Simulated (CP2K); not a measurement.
# AuTe2: 6 runs along one coordinate

System: AuTe2 (C2/m, 3 atoms in the cell).
Method: Kohn-Sham DFT of a periodic cell, PBEsol, GTH-PBE with UZH-TZVP basis, no spin polarisation (CP2K 2026.2).

The 6 runs differ only in the geometry, by an even scaling of the cell at fixed fractional positions. The structure derives from an entry of the Crystallography Open Database.

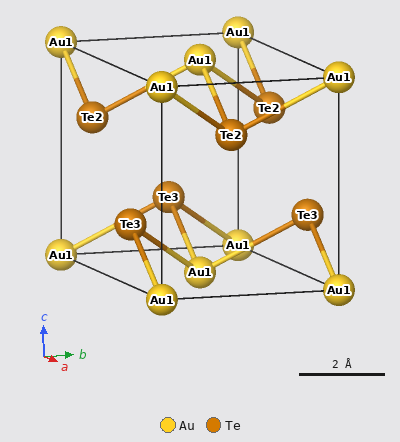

Figure 1. The structure of run 4 (ball-and-stick view of the cell 2 times as large as that of the calculation, set on its symmetry axes, seen slightly off an axis; atoms are numbered from 1 in the order of the input). An atom can appear more than once, as a periodic image.

## Input of run 4
```
&GLOBAL
  PROJECT te2au_eos
  RUN_TYPE ENERGY_FORCE
  PRINT_LEVEL LOW
&END GLOBAL
&FORCE_EVAL
  METHOD QS
  STRESS_TENSOR ANALYTICAL
  &DFT
    BASIS_SET_FILE_NAME BASIS_MOLOPT_UZH
    POTENTIAL_FILE_NAME POTENTIAL_UZH
    WFN_RESTART_FILE_NAME previous-RESTART.kp
    &MGRID
      CUTOFF 500
      REL_CUTOFF 60
      NGRIDS 5
    &END MGRID
    &QS
      METHOD GPW
      EPS_DEFAULT 1.0E-10
    &END QS
    &KPOINTS
      SCHEME MONKHORST-PACK 7 7 5
      GAMMA_CENTERED T
      SYMMETRY T
      SYMMETRY_BACKEND SPGLIB
    &END KPOINTS
    &SCF
      SCF_GUESS RESTART
      EPS_SCF 1.0E-6
      MAX_SCF 100
      ADDED_MOS 15
      CHOLESKY OFF
      EPS_EIGVAL 1.0E-7
      &DIAGONALIZATION ON
        ALGORITHM STANDARD
      &END DIAGONALIZATION
      &MIXING ON
        METHOD BROYDEN_MIXING
        ALPHA 0.4
        BETA 1.5
        NBUFFER 8
      &END MIXING
      &SMEAR ON
        METHOD FERMI_DIRAC
        ELECTRONIC_TEMPERATURE 580.23
      &END SMEAR
    &END SCF
    &XC
      &XC_FUNCTIONAL
        &GGA_X_PBE_SOL
        &END GGA_X_PBE_SOL
        &GGA_C_PBE_SOL
        &END GGA_C_PBE_SOL
      &END XC_FUNCTIONAL
    &END XC
    &PRINT
      &KPOINTS ON
      &END KPOINTS
      &MULLIKEN ON
      &END MULLIKEN
      &MO ON
        ENERGIES T
        OCCUPATION_NUMBERS T
        &EACH
          QS_SCF 0
        &END EACH
        ADD_LAST NUMERIC
      &END MO
    &END PRINT
  &END DFT
  &SUBSYS
    &CELL
      A 4.2485083946 0.0000000000 0.0000000000
      B 1.9244358009 3.7876602841 0.0000000000
      C -0.0028851890 -0.0017703247 5.1038780018
      PERIODIC XYZ
    &END CELL
    &COORD
      SCALED
      Au  0.0000000000 0.0000000000 0.0000000000
      Te  0.3106500000 0.3106500000 0.7116700000
      Te  0.6893500000 0.6893500000 0.2883300000
    &END COORD
    &KIND Au
      BASIS_SET TZVP-MOLOPT-PBE-GTH-q11
      POTENTIAL GTH-PBE-q11
    &END KIND
    &KIND Te
      BASIS_SET TZVP-MOLOPT-PBE-GTH-q6
      POTENTIAL GTH-PBE-q6
    &END KIND
    &PRINT
      &ATOMIC_COORDINATES ON
      &END ATOMIC_COORDINATES
      &CELL ON
      &END CELL
    &END PRINT
  &END SUBSYS
  &PRINT
    &FORCES ON
    &END FORCES
    &STRESS_TENSOR ON
    &END STRESS_TENSOR
  &END PRINT
&END FORCE_EVAL
```

Command:
```bash
OMP_NUM_THREADS=1 cp2k.psmp -i te2au_eos.inp -o te2au_eos.out
```

Lattice vectors (Å) and fractional positions of run 4:
```
   4.248508    0.000000    0.000000
   1.924436    3.787660    0.000000
  -0.002885   -0.001770    5.103878
Au  0.000000  0.000000  0.000000
Te  0.310650  0.310650  0.711670
Te  0.689350  0.689350  0.288330
```

Run 2 differs from it as follows:
```diff
-      A 4.2485083946 0.0000000000 0.0000000000
-      B 1.9244358009 3.7876602841 0.0000000000
-      C -0.0028851890 -0.0017703247 5.1038780018
+      A 4.1635153275 0.0000000000 0.0000000000
+      B 1.8859367123 3.7118866632 0.0000000000
+      C -0.0028274696 -0.0017349087 5.0017729322
```

## Results, with one run withheld

| run | volume per atom (Å³) | free energy per atom, from the lowest run given (meV) | pressure (GPa) |
| --- | --- | --- | --- |
| 1 | 25.230 | 34.88 | 6.57 |
| 2 | 25.767 | ? | ? |
| 3 | 26.303 | 5.20 | 2.46 |
| 4 | 27.377 | 0.00 | −0.78 |
| 5 | 27.914 | 4.91 | −2.13 |
| 6 | 28.451 | 14.07 | −3.32 |

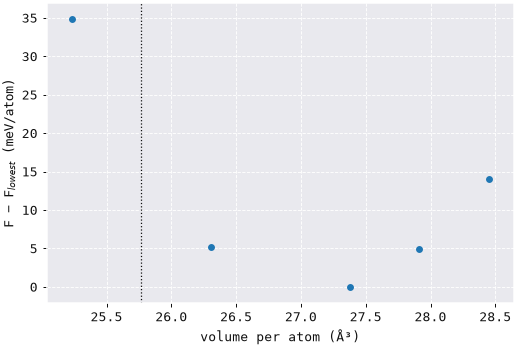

Figure 2. Free energy per atom of the runs given; the dotted line marks run 2.

What should run 2 give?

A cubic polynomial in V^(−2/3) (the Birch–Murnaghan form), fitted to the 5 runs given, misses them by under 0.01 meV per atom. With x = V^(−2/3) − 0.11108 Å⁻², it reads F = −0.62962 + 541.92 x + 1.1943e+06 x² + 5.792e+06 x³ (meV per atom). At run 2 it gives 16.59 meV per atom, and the run itself gives 16.60. The slope of the fit gives a pressure −dF/dV of 4.39 GPa there, and the run prints 4.39 GPa. The fit has its minimum at 27.094 Å³ per atom, where V d²F/dV² gives 76.9 GPa. Cell shape and fractional positions are held, so this is the stiffness under even scaling; the relaxed bulk modulus wasn't computed and can be far lower in a crystal of layers, chains or molecules like this one.

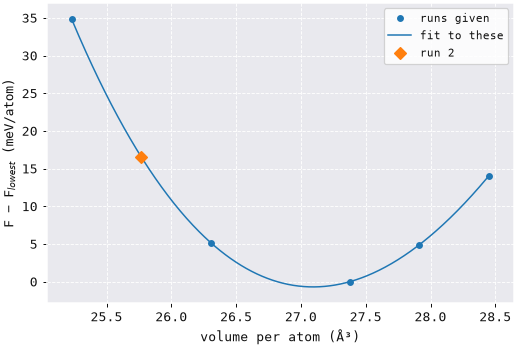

Figure 3. The fit and the withheld run.

## Some lines of the output (run 2)
```
[...]
 CELL| Volume [angstrom^3]:                                            77.299885
 CELL_REF| Volume [angstrom^3]:                                        77.299885
                        Smear method:                                FERMI_DIRAC
  Step     Update method      Time    Convergence         Total energy    Change
  Fermi energy:                                                 0.25676005841088
  Total energy:                                               -49.38672970586915
  Total energy (extrapolated to T->0):                        -49.38651868062095
 MO| E(Fermi):            0.256760 a.u.          6.986797 eV
```

Notes: Spin–orbit coupling is left out, which matters for Au.

Cost: 6 timed runs behind this (PBEsol single point; inputs of 3 atoms) took 27 to 30 s of wall time each (median 29 s), on one thread of Arm Neoverse V2. The hosts were shared with other jobs, which can slow a run.
